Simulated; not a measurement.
System: WC, space group P-6m2, 2 atoms in the cell.

```cif
data_structure
_symmetry_space_group_name_H-M 'P-6m2'
_symmetry_Int_Tables_number 187
_cell_length_a 2.9065
_cell_length_b 2.9065
_cell_length_c 2.8366
_cell_angle_alpha 90.000
_cell_angle_beta 90.000
_cell_angle_gamma 120.000
_cell_volume 20.75
loop_
_atom_site_label
_atom_site_type_symbol
_atom_site_symmetry_multiplicity
_atom_site_Wyckoff_symbol
_atom_site_fract_x
_atom_site_fract_y
_atom_site_fract_z
_atom_site_occupancy
W1 W 1 a 0.00000 0.00000 0.00000 1
C1 C 1 f 0.66667 0.33333 0.50000 1
```

Computed with an electronic-structure code: r2SCAN, all-electron LAPW, no spin polarisation, no spin-orbit coupling, 10×10×9 k mesh, Fermi-Dirac smearing of 0.05 eV.

What does the calculation give for the electronic structure? The path is Γ–M–K–Γ–A–L–H–A.

A metal: 2 bands cross the Fermi level along this path. Bands cross the Fermi level on every line of the path. At K the nearest levels lie 3.63 eV below and 0.71 eV above the Fermi level.

Spin-orbit coupling is left out, which matters for W. Bands are joined in order of energy, so crossings between the computed points show as kinks or gaps.

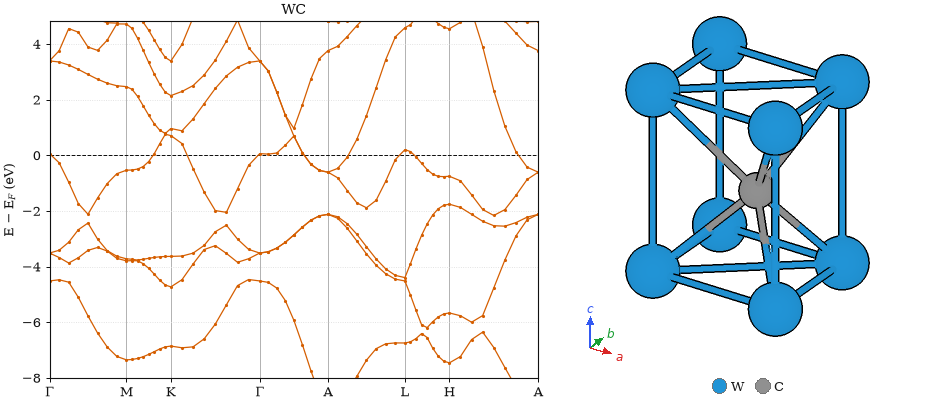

Band structure, beside the structure. Energies are counted from the Fermi level. The path runs straight from each named point to the next.

Timing: the r2SCAN band structure behind this (2 atoms in its input) took 37 s of wall time on one thread of Arm Neoverse V1, with a peak memory of 0.4 GiB. Command: `dft run input.yaml --threads 1 --pin off --max-ram 3072MiB --backend cpu --events-out ev --progress --plain --runs-dir out`. The host was shared with other jobs. The program was a development build.
